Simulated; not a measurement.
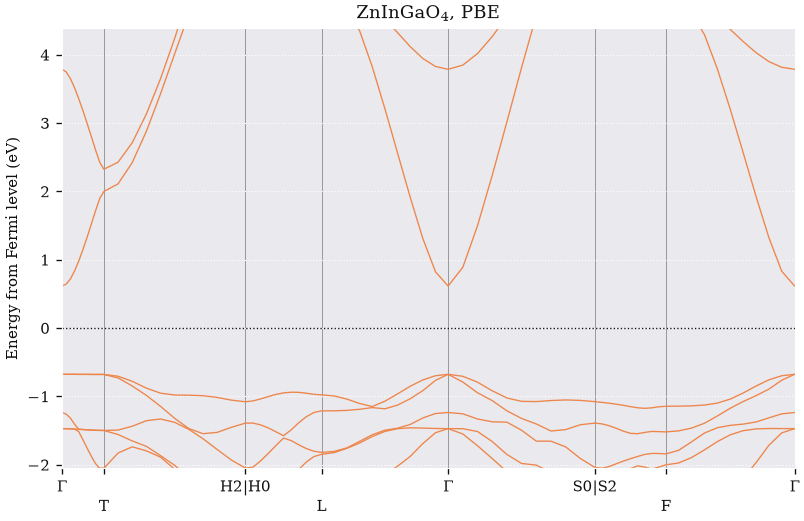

Band structure. Energies are counted from the Fermi level.

Q: Which Bravais lattice do the labels of the path belong to?

A: A rhombohedral lattice: the path Γ–T–H2|H0–L–Γ–S0|S2–F–Γ runs through the special points of its Brillouin zone.

The material is ZnInGaO₄, space group R3m (No. 160), 7 atoms in the primitive cell, relaxed with r2SCAN; a = 3.310 Å, c = 25.764 Å (hexagonal axes).

Level of theory: PBE, built-in PAW set, no spin polarisation, no spin-orbit coupling, 10×10×10 k mesh, 420 eV cutoff.

Q: Read off the fundamental gap and say whether it is direct.

A: A semiconductor. The gap along this path is 1.29 eV and direct: both edges lie at Γ.

Q: How many bands meet at the valence-band top?

A: Two bands meet at the valence-band top at Γ: it is doubly degenerate (spin aside).

LDA, GGA and most meta-GGA functionals understate gaps. The cell is at 7 GPa in this functional. The cell comes from a database of computed structures, and whether it is the stable form of this composition wasn't checked. In reduced coordinates of the cell that was run, L is (0.5, 0, 0) and F is (0.5, 0.5, 0).

The PBE band structure behind this (7 atoms in its input) took 11 s of wall time on 4 threads of Intel Xeon Platinum 8488C (Sapphire Rapids), with a peak memory of 0.64 GiB. Command: `dft run input.yaml --threads 4 --pin off --max-ram 5529MiB --backend cpu --events-out ev --progress --plain --runs-dir out`. The host was shared, so the time is rough. The program was a development build.
